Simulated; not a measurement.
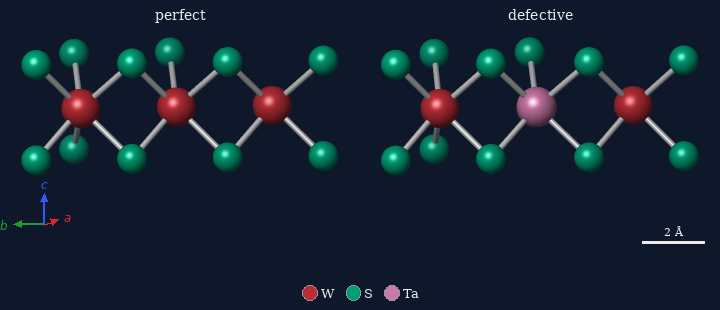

Left: perfect WS2. Right: the same region with one point defect, after relaxing the atoms in a supercell of 48 sites. Style: ball-and-stick. Shown: the atoms within 5.4 Å of one point, in a slice 3.4 Å thick across the line of sight, from a free direction.

Method: DFT PBE+D3(BJ), scalar-relativistic, plane waves, PAW. Set-up: plane-wave cutoff 420 eV; k-point mesh 2 × 2 × 2; occupations gaussian; smearing width 0.01 eV; no spin polarisation. The cell is small and the k-mesh coarse, so the numbers are rough. A uniform background neutralises the charged cell. The axes drawn are those of the host's conventional cell.

### Which defect is it?

A tungsten atom is replaced by tantalum.

The charge state of the cell is +1.

### What does the relaxation do around it?

In the host the W atom has 6 S at 2.41 Å; the Ta atom ends with 6 S at 2.44 Å. Of the host's atoms, a sulfur atom moves furthest from its site, by 0.05 Å.

Wall-clock times with 48 atoms in the input, where recorded: PBE+D3(BJ) single point, 54 s on 4 threads of Arm Neoverse V1; PBE+D3(BJ) relaxation, 2.3 min on 4 threads of Intel Xeon Platinum 8488C (Sapphire Rapids). This isn't a like-for-like benchmark. The machines were shared, so the times are rough. The program was a development build.
